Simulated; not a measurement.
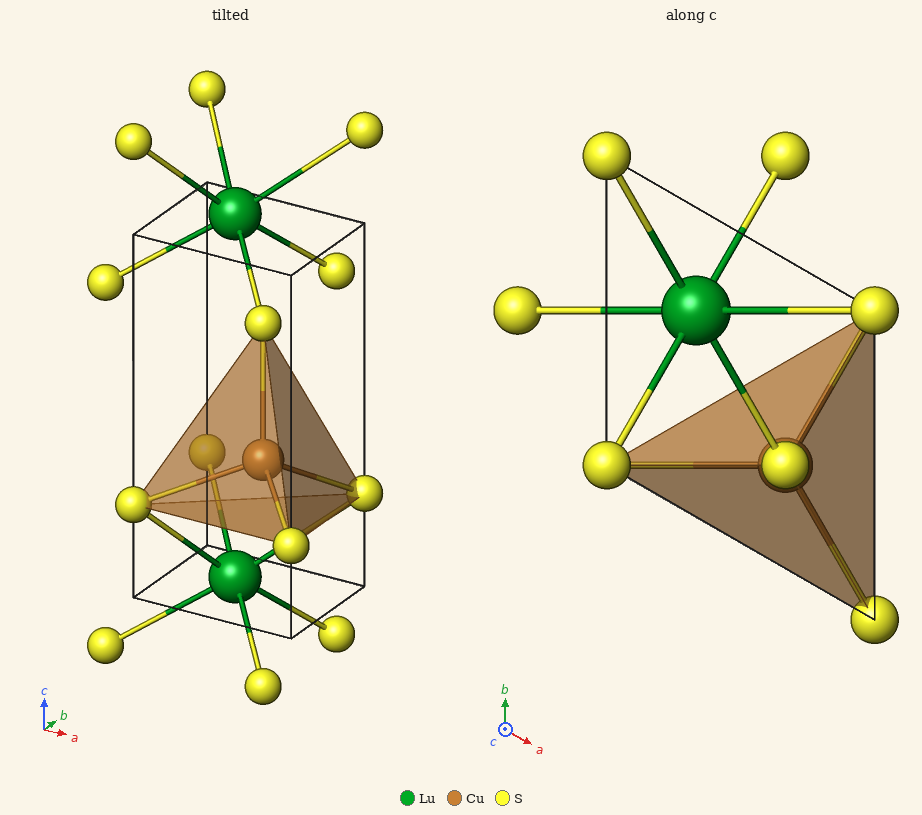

Crystal structure, polyhedral style, seen slightly off an axis and along the c axis. The conventional unit cell is drawn as a box. A few atoms beyond the faces are included.

LuCuS$_{2}$, space group P3m1 (No. 156), a = 4.054 Å, b = 4.054 Å, c = 6.409 Å, α = 90.00°, β = 90.00°, γ = 120.00°. The structure was taken from a structure listed in the Materials Project. The cell was then strained or its atoms displaced on purpose. It was run through an electronic-structure code as a DFT input.

This one geometry was computed with an electronic-structure code (DFT, plane waves, PAW) at three levels of theory: r2SCAN, PBE and HSE06. It was relaxed with r2SCAN and then strained.

Which level gives the highest pressure at this volume, and what does that say about its equilibrium volume?

Highest: PBE (-7.8 GPa) and HSE06 (-7.8 GPa), which points to the largest equilibrium volume. Lowest, with the smallest volume: r2SCAN (-9.4 GPa). Levels within 0.5 GPa of each other can't be told apart.

How does the band gap change with the level of theory?

PBE: a gap of 1.32 eV, direct; r2SCAN: a gap of 1.80 eV, direct; HSE06: a gap of 2.69 eV, direct.

Collect the results in a table.

| level | cutoff (eV) | k-mesh of the run's cell | gap (eV) | pressure (GPa) |
| --- | --- | --- | --- | --- |
| r2SCAN | 500 | 12×12×4 | 1.80 | -9.4 |
| PBE | 420 | 12×12×4 | 1.32 | -7.8 |
| HSE06 | 420 | 6×6×4 | 2.69 | -7.8 |

Gaps are taken on the k-mesh, the band path or extra points of each run.

Wall-clock times with 4 atoms in the input: PBE single point, 8.7 s; r2SCAN single point, 19 s; HSE06 single point, 2.4 min. They ran on 4 threads of Arm Neoverse V1. Launch command: `dft run input.yaml --threads 4 --pin off --max-ram 4608MiB --backend cpu --events-out ev --progress --plain --runs-dir out`. This isn't a like-for-like benchmark. The hosts were shared, so the times are rough. The program was a development build.
